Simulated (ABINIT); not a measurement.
## Geometry relaxation, with input and output: W (part 1 of 2)

W (1 atom in the cell), computed with Kohn-Sham DFT of a periodic cell, PBEsol, PseudoDojo NC SR PBEsol v0.4.1 standard, no spin polarisation (ABINIT 10.8.3).

The structure derives from an entry of the Crystallography Open Database.

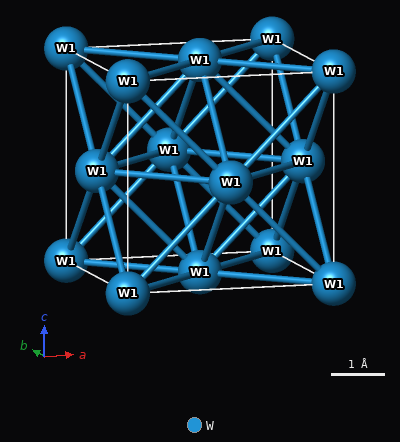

Fig. 1: The structure as given in the input (ball-and-stick view of the cell 4 times as large as that of the calculation, set on its symmetry axes, seen slightly off an axis; atoms are numbered from 1 in the order of the input). An atom can appear more than once, as a periodic image. Near neighbours in the periodic cell (some may lie outside the picture): W has 12 W at 2.87 Å.

**Input file**
```
# Pseudopotentials
pp_dirpath "./"
pseudos "W.upf"

# Structure
acell 3*1.0 Angstrom
rprim
     0.0000000000     2.0300000000     2.0300000000
     2.0300000000     0.0000000000     2.0300000000
     2.0300000000     2.0300000000     0.0000000000
ntypat 1
znucl 74
natom 1
typat 1
chkprim 0
chksymtnons 0
tolsym 1.0e-6
xred
            0.0            0.0            0.0

# Plane-wave basis
ecut 37.0
ecutsm 0.5

# k points
kptopt 1
ngkpt 8 8 8
nshiftk 1
shiftk 0.0 0.0 0.0

# Exchange and correlation
ixc -116133

# Bands and occupations
nband 11
occopt 3
tsmear 0.05 eV

# SCF cycle
nstep 80
tolvrs 1.0e-12

# Output
iomode 3
prteig 0
prtebands 0
prtwf 0
prtden 0

# Relaxation
ionmov 2
optcell 2
ntime 50
tolmxf 2.0e-5
dilatmx 1.08
```

Run as:
```bash
mpirun --bind-to none -np 4 abinit run.abi > log 2>&1
```

**Output**
```
.Version 10.8.3 of ABINIT
 Symmetries : space group Fm -3 m (#225); Bravais cF (face-center cubic)
================================================================================
 Values of the parameters that define the memory need of the present run
     intxc =       0    ionmov =       2      iscf =       7    lmnmax =       8
     lnmax =       8     mgfft =      36  mpssoang =       4    mqgrid =    3001
     natom =       1  nloc_mem =       1    nspden =       1   nspinor =       1
    nsppol =       1      nsym =      48    n1xccc =    2501    ntypat =       1
    occopt =       3   xclevel =       2
       mpw =        1543          nfft =       46656          nkpt =          29
================================================================================
================================================================================

--------------------------------------------------------------------------------
------------- Echo of variables that govern the present computation ------------
--------------------------------------------------------------------------------
 -outvars: echo values of preprocessed input variables --------
            acell      1.8897261259E+00  1.8897261259E+00  1.8897261259E+00 Bohr
              amu      1.83850000E+02
          chkprim           0
      chksymtnons           0
          dilatmx      1.08000000E+00
             ecut      3.70000000E+01 Hartree
           ecutsm      5.00000000E-01 Hartree
           ionmov           2
              ixc     -116133
         kptrlatt        8    0    0      0    8    0      0    0    8
          kptrlen      4.34010154E+01
            natom           1
            nband          11
            ngfft          36      36      36
             nkpt          29
            nstep          80
             nsym          48
            ntime          50
           ntypat           1
           occopt           3
          optcell           2
           prtden           0
        prtebands           0
           prteig           0
            prtwf           0
            rprim      0.0000000000E+00  2.0300000000E+00  2.0300000000E+00
                       2.0300000000E+00  0.0000000000E+00  2.0300000000E+00
                       2.0300000000E+00  2.0300000000E+00  0.0000000000E+00
          spgroup         225
           tolmxf      2.00000000E-05
           tolsym      1.00000000E-06
           tolvrs      1.00000000E-12
           tsmear      1.83746611E-03 Hartree
            typat      1
            znucl       74.00000

================================================================================

 chkinp: Checking input parameters for consistency.

================================================================================
== DATASET  1 ==================================================================

--- !DatasetInfo
iteration_state: {dtset: 1, }
dimensions: {natom: 1, nkpt: 29, mband: 11, nsppol: 1, nspinor: 1, nspden: 1, mpw: 1543, }
cutoff_energies: {ecut:  37.0, pawecutdg:  -1.0, }
electrons: {nelect:   1.40000000E+01, charge:   0.00000000E+00, occopt:   3.00000000E+00, tsmear:   1.83746611E-03, }
meta: {optdriver: 0, ionmov: 2, optcell: 2, iscf: 7, paral_kgb: 0, }
...

 Real(R)+Recip(G) space primitive vectors, cartesian coordinates (Bohr,Bohr^-1):
 R(1)=  0.0000000  3.8361440  3.8361440  G(1)= -0.1303392  0.1303392  0.1303392
 R(2)=  3.8361440  0.0000000  3.8361440  G(2)=  0.1303392 -0.1303392  0.1303392
 R(3)=  3.8361440  3.8361440  0.0000000  G(3)=  0.1303392  0.1303392 -0.1303392
 Unit cell volume ucvol=  1.1290540E+02 bohr^3
 Angles (23,13,12)=  6.00000000E+01  6.00000000E+01  6.00000000E+01 degrees

 getcut: wavevector=  0.0000  0.0000  0.0000  ngfft=  36  36  36
         ecut(hartree)=     43.157   => boxcut(ratio)=   2.24390

 getcut : COMMENT -
  Note that boxcut > 2.2 ; recall that boxcut=Gcut(box)/Gcut(sphere) = 2
  is sufficient for exact treatment of convolution.
  Such a large boxcut is a waste : you could raise ecut
  e.g. ecut=   54.324402 Hartrees makes boxcut=2

--- Pseudopotential description ------------------------------------------------
- pspini: atom type   1  psp file is ./W.upf
  74.00000  14.00000  180301                  znucl, zion, pspdat
12 -116133 3 -1 1396                          pspcod,pspxc,lmax,lloc,mmax
     nproj     2     2     2     2

   1.61191382E+02                                ecore*ucvol(ha*bohr**3)
--------------------------------------------------------------------------------

================================================================================

=== [ionmov= 2] Broyden-Fletcher-Goldfarb-Shanno method (forces)
================================================================================

--- Iteration: ( 1/50) Internal Cycle: (1/1)
--------------------------------------------------------------------------------

---SELF-CONSISTENT-FIELD CONVERGENCE--------------------------------------------

--- !BeginCycle
iteration_state: {dtset: 1, itime: 1, icycle: 1, }
solver: {iscf: 7, nstep: 80, nline: 4, wfoptalg: 0, }
tolerances: {tolvrs: 1.00E-12, }
...

     iter   Etot(hartree)      deltaE(h)  residm     vres2
 ETOT  1  -75.785735964272    -7.579E+01 4.393E-01 4.938E+01
 ETOT  2  -75.812321775415    -2.659E-02 1.262E-02 4.112E+00
 ETOT  3  -75.812808279095    -4.865E-04 2.577E-03 2.970E-03
 ETOT  4  -75.812808648753    -3.697E-07 1.068E-03 7.375E-06
 ETOT  5  -75.812808649510    -7.567E-10 4.184E-04 6.017E-08
 ETOT  6  -75.812808649518    -8.228E-12 2.292E-04 3.327E-10
 ETOT  7  -75.812808649518     1.137E-13 7.363E-05 5.377E-12
 ETOT  8  -75.812808649520    -2.260E-12 6.184E-05 5.243E-15

 At SCF step    8       vres2   =  5.24E-15 < tolvrs=  1.00E-12 =>converged.

 Cartesian components of stress tensor (hartree/bohr^3)
  sigma(1 1)=  4.08246861E-04  sigma(3 2)=  0.00000000E+00
  sigma(2 2)=  4.08246861E-04  sigma(3 1)=  0.00000000E+00
  sigma(3 3)=  4.08246861E-04  sigma(2 1)=  0.00000000E+00

--- !ResultsGS
iteration_state: {dtset: 1, itime: 1, icycle: 1, }
comment   : Summary of ground state results
lattice_vectors:
- [  0.0000000,   3.8361440,   3.8361440, ]
- [  3.8361440,   0.0000000,   3.8361440, ]
- [  3.8361440,   3.8361440,   0.0000000, ]
lattice_lengths: [   5.42513,    5.42513,    5.42513, ]
lattice_angles: [ 60.000,  60.000,  60.000, ] # degrees, (23, 13, 12)
lattice_volume:   1.1290540E+02
convergence: {deltae: -2.260E-12, res2:  5.243E-15, residm:  6.184E-05, diffor: null, }
etotal    :  -7.58128086E+01
entropy   :   0.00000000E+00
fermie    :   6.51621910E-01
cartesian_stress_tensor: # hartree/bohr^3
- [  4.08246861E-04,   0.00000000E+00,   0.00000000E+00, ]
- [  0.00000000E+00,   4.08246861E-04,   0.00000000E+00, ]
- [  0.00000000E+00,   0.00000000E+00,   4.08246861E-04, ]
pressure_GPa:  -1.2011E+01
xred      :
- [  0.0000E+00,   0.0000E+00,   0.0000E+00,  W]
cartesian_forces: # hartree/bohr
- [ -0.00000000E+00,  -0.00000000E+00,  -0.00000000E+00, ]
force_length_stats: {min:   0.00000000E+00, max:   0.00000000E+00, mean:   0.00000000E+00, }
...

 Integrated electronic density in atomic spheres:
 ------------------------------------------------
 Atom  Sphere_radius  Integrated_density
    1        2.00000         10.12487244

---OUTPUT-----------------------------------------------------------------------

 Cartesian coordinates (xcart) [bohr]
  0.00000000000000E+00  0.00000000000000E+00  0.00000000000000E+00
 Reduced coordinates (xred)
  0.00000000000000E+00  0.00000000000000E+00  0.00000000000000E+00
 Cartesian forces (fcart) [Ha/bohr]; max,rms= 0.00000E+00 0.00000E+00 (free atoms)
 -0.00000000000000E+00 -0.00000000000000E+00 -0.00000000000000E+00
 Gradient of E wrt nuclear positions in reduced coordinates (gred)
  0.00000000000000E+00  0.00000000000000E+00  0.00000000000000E+00
 Scale of Primitive Cell (acell) [bohr]
  1.88972612590778E+00  1.88972612590778E+00  1.88972612590778E+00
 Real space primitive translations (rprimd) [bohr]
  0.00000000000000E+00  3.83614403559280E+00  3.83614403559280E+00
  3.83614403559280E+00  0.00000000000000E+00  3.83614403559280E+00
  3.83614403559280E+00  3.83614403559280E+00  0.00000000000000E+00
 Unitary Cell Volume (ucvol) [Bohr^3]=  1.12905399402112E+02
 Angles (23,13,12)= [degrees]
  6.00000000000000E+01  6.00000000000000E+01  6.00000000000000E+01
 Lengths [Bohr]
  5.42512692235199E+00  5.42512692235199E+00  5.42512692235199E+00
 Stress tensor in cartesian coordinates (strten) [Ha/bohr^3]
  4.08246860638698E-04  0.00000000000000E+00  0.00000000000000E+00
  0.00000000000000E+00  4.08246860638700E-04  0.00000000000000E+00
  0.00000000000000E+00  0.00000000000000E+00  4.08246860638700E-04
 Total energy (etotal) [Ha]= -7.58128086495204E+01

--- Iteration: ( 2/50) Internal Cycle: (1/1)
--------------------------------------------------------------------------------

---SELF-CONSISTENT-FIELD CONVERGENCE--------------------------------------------

--- !BeginCycle
iteration_state: {dtset: 1, itime: 2, icycle: 1, }
solver: {iscf: 7, nstep: 80, nline: 4, wfoptalg: 0, }
tolerances: {tolvrs: 1.00E-12, }
...

     iter   Etot(hartree)      deltaE(h)  residm     vres2
 ETOT  1  -75.809875169652    -7.581E+01 1.346E-04 3.469E+01
 ETOT  2  -75.813465801009    -3.591E-03 1.030E-05 2.872E+00
 ETOT  3  -75.813794596134    -3.288E-04 2.060E-05 2.970E-03
 ETOT  4  -75.813794864056    -2.679E-07 9.261E-07 4.169E-05
 ETOT  5  -75.813794867202    -3.146E-09 8.633E-08 9.669E-08
 ETOT  6  -75.813794867210    -7.987E-12 2.941E-08 1.943E-10
 ETOT  7  -75.813794867212    -1.549E-12 1.423E-08 1.207E-13

 At SCF step    7       vres2   =  1.21E-13 < tolvrs=  1.00E-12 =>converged.

 Cartesian components of stress tensor (hartree/bohr^3)
  sigma(1 1)=  6.31923246E-05  sigma(3 2)=  0.00000000E+00
  sigma(2 2)=  6.31923246E-05  sigma(3 1)=  0.00000000E+00
  sigma(3 3)=  6.31923246E-05  sigma(2 1)=  0.00000000E+00

--- !ResultsGS
iteration_state: {dtset: 1, itime: 2, icycle: 1, }
comment   : Summary of ground state results
lattice_vectors:
- [  0.0000000,   3.7891612,   3.7891612, ]
- [  3.7891612,   0.0000000,   3.7891612, ]
- [  3.7891612,   3.7891612,   0.0000000, ]
lattice_lengths: [   5.35868,    5.35868,    5.35868, ]
lattice_angles: [ 60.000,  60.000,  60.000, ] # degrees, (23, 13, 12)
lattice_volume:   1.0880760E+02
convergence: {deltae: -1.549E-12, res2:  1.207E-13, residm:  1.423E-08, diffor: null, }
etotal    :  -7.58137949E+01
entropy   :   0.00000000E+00
fermie    :   6.80268683E-01
cartesian_stress_tensor: # hartree/bohr^3
- [  6.31923246E-05,   0.00000000E+00,   0.00000000E+00, ]
- [  0.00000000E+00,   6.31923246E-05,   0.00000000E+00, ]
- [  0.00000000E+00,   0.00000000E+00,   6.31923246E-05, ]
pressure_GPa:  -1.8592E+00
xred      :
- [  0.0000E+00,   0.0000E+00,   0.0000E+00,  W]
cartesian_forces: # hartree/bohr
- [ -0.00000000E+00,  -0.00000000E+00,  -0.00000000E+00, ]
force_length_stats: {min:   0.00000000E+00, max:   0.00000000E+00, mean:   0.00000000E+00, }
...

 Integrated electronic density in atomic spheres:
 ------------------------------------------------
 Atom  Sphere_radius  Integrated_density
    1        2.00000         10.16043131

---OUTPUT-----------------------------------------------------------------------
```

The PBEsol cell relaxation behind this took 16 s on 4 MPI ranks of AMD EPYC 7R43 (Zen 3). The host was shared, so the time is rough.
